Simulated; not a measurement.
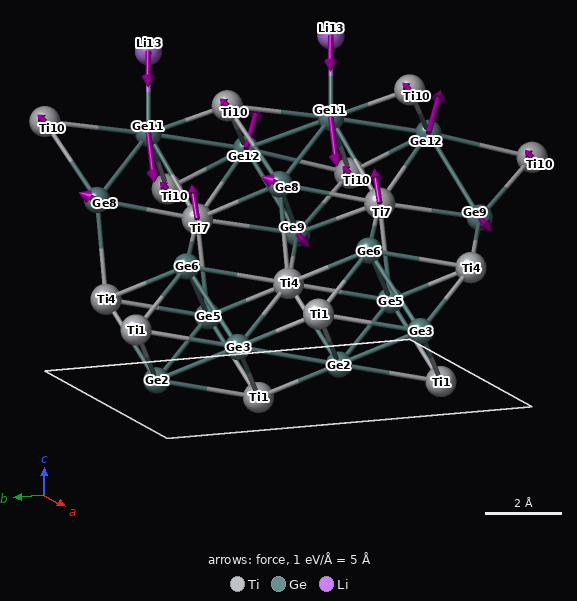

Starting geometry of a slab of composition LiTi₄Ge₈ (cut from the Fddd phase) with the computed forces as purple arrows. The picture is a ball-and-stick view of the 1 × 2 repeat of the cell, outlined in the plane, without the vacuum, seen from a free direction.

Case: Li put at a top Ge site. The slab is the (0 1 0) face of TiGe2 with Li on it. 6 atoms are held fixed.

All numbers below come from an electronic-structure code, DFT PBE+D3(BJ), scalar-relativistic, plane waves, PAW. (plane-wave cutoff 420 eV; k-point mesh 7 × 7 × 1; occupations gaussian; smearing width 0.1 eV; no spin polarisation; dipole correction; atoms relaxed in a fixed cell; force threshold 0.03 eV/Å; at most 70 steps)

What follows when this structure is relaxed?

It isn't relaxed: the largest force vector, on Ge11, is 0.30 eV/Å. The final displacements have little in common with the starting forces (cosine between the two patterns 0.15). The energy falls by 0.339 eV per cell of the calculation in 11 accepted moves (12 points after the start). The largest force component goes from 0.3 to 0.019 eV/Å. 1 step only repeated the SCF at the same geometry. Li13 moves most: 1.50 Å at 71° to the normal (−c side). Largest moves by element: Li 1.50 Å, Ge 0.05 Å, Ti 0.03 Å. The lattice vectors keep their values. Among the contacts that change: Ge12–Li13 3.774 → 2.475 Å, Ge11–Ge12 3.005 → 2.920 Å, Ge11–Ge12 (another image) 2.845 → 2.930 Å, Ti10–Ge11 2.842 → 2.798 Å. New bonds form, among them: Ge12–Li13 (3.77 → 2.48 Å). The run took 16 min on 2 threads of Intel(R) Xeon(R) Platinum 8488C (Sapphire Rapids) (shared host), peak memory 1.7 GiB.

Limits of the set-up: the periodic images lie only 4.9 Å apart, so the values are limited by the cell's size.
